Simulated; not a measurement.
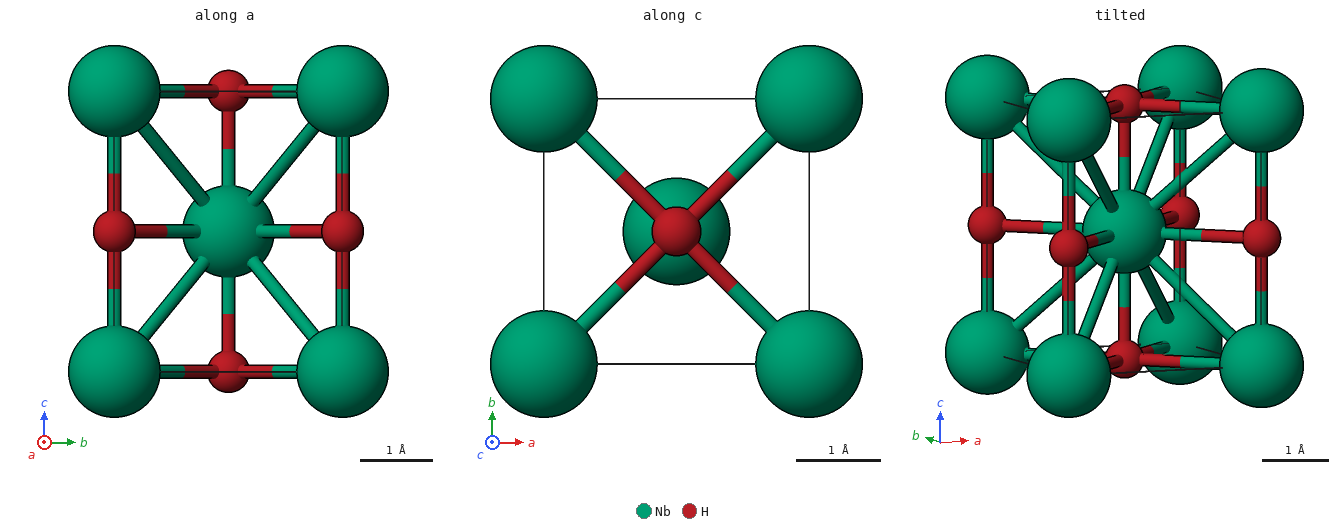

A ball-and-stick rendering, viewed along the a axis, along the c axis and slightly off an axis. The conventional unit cell is outlined; an atom on or near a face, edge or corner is repeated at each equivalent position. Cell: a = 3.178 Å, b = 3.178 Å, c = 3.903 Å, α = 90.00°, β = 90.00°, γ = 90.00°.

Give a description of the structure.

- The solid is NbH.
- It is body-centred tetragonal, space group I4/mmm (No. 139).
- Content of the cell: 2 Nb, 2 H (Z = 2).
- Neighbours within bonding distance: Nb 14 and H 6. Some metal-metal contacts may not be counted.

Provenance: a structure listed in the Materials Project. Earlier steps of the study may have refined or changed the cell and positions. It was run through an electronic-structure code as a DFT input.

Run time: the PBEsol single point behind this (2 atoms in its input) took 16 s of wall time on one thread (processor not recorded). The program was a development build.
